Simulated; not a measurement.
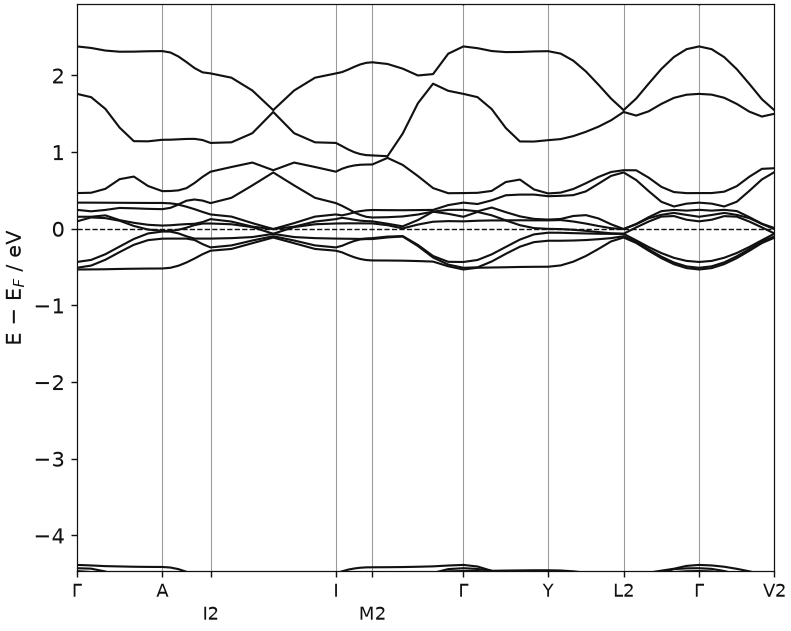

Band structure. Energies are counted from the Fermi level. The path runs straight from each named point to the next. The path has few k points, so lines between them are rough.

System: KCrF3, space group C2/m (No. 12), 10 atoms in the cell, cell charge +1 e.

```
F Cr K
1.0
    -0.37783    5.86481    0.00000
     2.74516    2.93240    4.31844
     2.74516    2.93240   -4.31844
F Cr K
6 2 2
Direct
  0.96300 0.23900 0.23900
  0.03700 0.76100 0.76100
  0.50000 0.23050 0.76950
  0.50000 0.76950 0.23050
  0.44200 0.27800 0.27800
  0.55800 0.72200 0.72200
  0.50000 0.50000 0.50000
  0.50000 0.00000 0.00000
  0.00000 0.25160 0.74840
  0.00000 0.74840 0.25160
```

DFT with PBE, PAW plane waves, no spin polarisation, 6×5×5 k mesh, 420 eV cutoff.

> Is there a gap at the Fermi level?

A metal: bands cross the Fermi level along this path.

> Which levels at M2 lie nearest to the Fermi level?

At M2 the nearest levels lie 0.12 eV below and 0.07 eV above the Fermi level.

The run has no spin polarisation, so a magnetic state may lie lower. The atoms aren't at rest in this cell (largest force 0.3 eV/Å), so the relaxed material can differ. The cell carries a charge of +1 e on a uniform background.

The run behind this (10 atoms in its input) needed 33 s of wall time on one thread (processor not recorded). The program was a development build.
